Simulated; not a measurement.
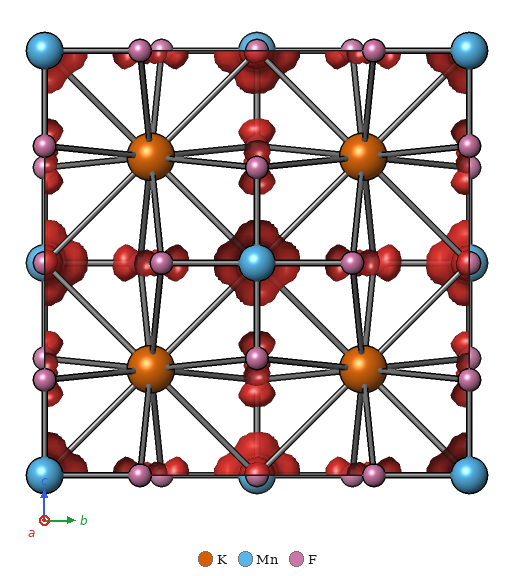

The picture shows: K2MnF6. Density of the Kohn–Sham states from +3.59 to +4.06 eV about the valence-band maximum (a separate group of bands), scaled to one electron a cell: red surface at 0.08 1/Å³, in the conventional cell seen along the a axis.

Space group Fm-3m; not relaxed (largest force 0.4 eV/Å); the calculation finds a residual pressure of about 4 GPa at this fixed cell; spin-polarised. Net moment 3.0 μB in the 9-atom cell of the calculation; other magnetic orders weren't tried. Effective Hubbard U: 3.9 eV on Mn d. The cell comes from a database of computed structures, not from a measurement.

Level of theory: DFT PBE+U, scalar-relativistic, plane waves, PAW.

Core electrons are frozen (PAW), so the fields are smoothed inside the atomic spheres.

Question: Describe these states.

Answer: Löwdin projections on the PAW files' atomic orbitals give Mn 3d (55 %) and F 2p (45 %).
In space (atomic cells sized by Bader volumes) the density divides as Mn about 55 %, F about 45 % and K little.
It nearly vanishes midway along the shortest F–K contact.
The group holds 2 electrons when full, in the cell of the calculation (9 atoms).
Its net spin polarisation is +100 % (up less down).
Little of the density lies between the atoms' surroundings.

The run took 13 s on 2 threads of Arm Neoverse N1 (shared host), peak memory 0.54 GiB.
